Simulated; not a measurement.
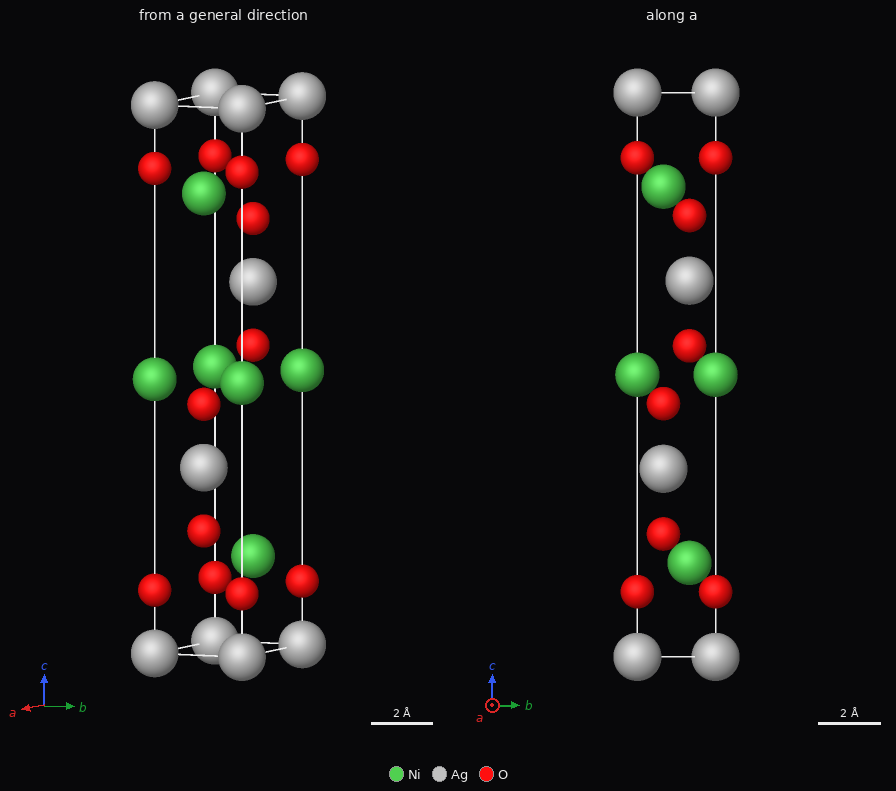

Figure: spheres-only view from a general direction and along the a axis. The parallelepiped is the conventional unit cell.

**Work out the formula from the picture.**

NiAgO$_{2}$. The cell holds 3 Ni, 3 Ag, 6 O, counting shared atoms by their share.

**What kind of lattice is this?**

Rhombohedral (trigonal R) lattice; the crystal system is trigonal.

**Name the space group.**

R-3m (No. 166), with Ni on 3b, Ag on 3a and O on 6c.

**Structure type?**

Delafossite (3R) type.

The structure was taken from a structure as deposited in the Crystallography Open Database. Earlier steps of the study may have refined or changed the cell and positions. It was set up as input for a calculation with the program.

Cost: the PBE single point behind this (4 atoms in its input) lasted 0.03 s of wall time on one thread (processor not recorded). The program was a development build.
